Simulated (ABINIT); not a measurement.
Run report: Al₂Pt, geometry relaxation (part 3 of 3)

Continued. System: Al₂Pt (Fm-3m, 3 atoms in the cell). Method: Kohn-Sham DFT of a periodic cell, PBE, SPMS NC PBE v1.0, no spin polarisation (ABINIT 10.8.3); cutoff 598.65 eV, 6×6×6 k-mesh, fermi-dirac of 0.05 eV. The structure derives from an entry of the Crystallography Open Database.

Geometry of the input (Å; fractional positions):
```
0.0000  2.9550  2.9550
2.9550  0.0000  2.9550
2.9550  2.9550  0.0000
Pt 0.0000  0.0000  0.0000
Al 0.7500  0.7500  0.7500
Al 0.2500  0.2500  0.2500
```

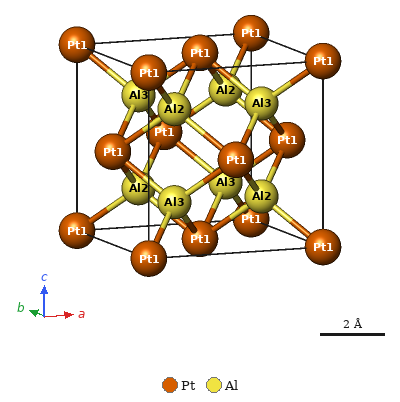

Fig. 1: The structure as given in the input (ball-and-stick view of the cell 4 times as large as that of the calculation, set on its symmetry axes, seen slightly off an axis; atoms are numbered from 1 in the order of the input). An atom can appear more than once, as a periodic image.

Results in brief:

```csv
quantity,value
outcome,converged
space group (tolerance 0.01 Å),Fm-3m (225)
electrons treated,24
free energy,−3647.8952 eV
Fermi energy,6.658 eV
gap on the k-point mesh,none (metallic)
pressure,0.00 GPa
final volume,52.51 Å³
largest force (length of the vector) at the end,under 0.001 eV/Å
final cell,"a = 4.203 Å, b = 4.203 Å, c = 4.203 Å, α = 60.00°, β = 60.00°, γ = 60.00°"
hardware,"4 threads of Arm Neoverse V2, 24 GiB of memory available, shared host"
wall time,21 s (CPU time 83 s)
peak memory,0.28 GiB
```

Remarks:

Spin–orbit coupling is left out, which matters for Pt.
